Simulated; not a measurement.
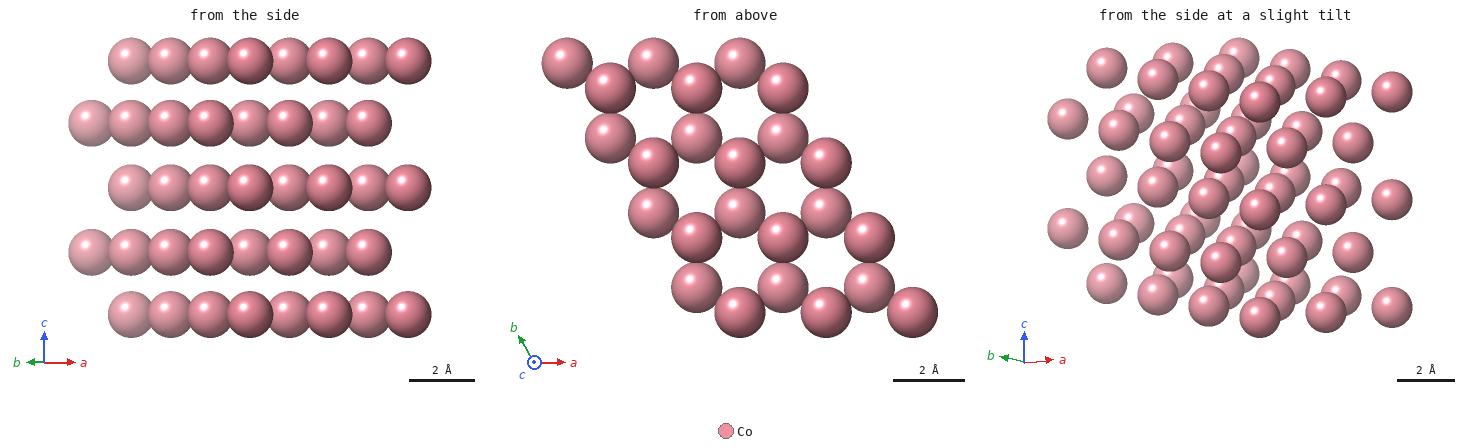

A spheres-only picture of a periodic slab, seen from the side, from above and from the side at a slight tilt. The surface normal points up in side views; the vacuum is left out. 3×4 cells are drawn in the plane, with atoms at the edges repeated.

The cell holds 5 Co. The slab was cut from bulk Co (P6_3/mmc).

Question: Give the thickness from the bottom atom to the top atom.

Answer: About 8 Å from the lowest to the highest atom.

Question: How are the atomic planes stacked?

Answer: Five planes: Co / Co / Co / Co / Co.

Question: Index the surface.

Answer: (0 0 1).

Computational set-up: DFT PBEsol, scalar-relativistic, plane waves, PAW, 420 eV cutoff, Brillouin-zone sampling on a 15×15×1 mesh, Gaussian smearing of 0.1 eV, collinear spins.

Question: Estimate the work function for the two faces.

Answer: 5.13 eV on both faces.

Its origin is a structure based on an entry of the Materials Project, from which, or from its relaxed cell, a slab was cut. The atoms were relaxed in a fixed cell with DFT PBEsol, scalar-relativistic, plane waves, PAW.

The PBEsol relaxation behind this (5 atoms in its input) took 8.2 min of wall time on one thread of Intel Xeon at 2.5 GHz (Skylake/Cascade Lake), with a peak memory of 0.57 GiB. The host was shared with other jobs. The program was a development build.
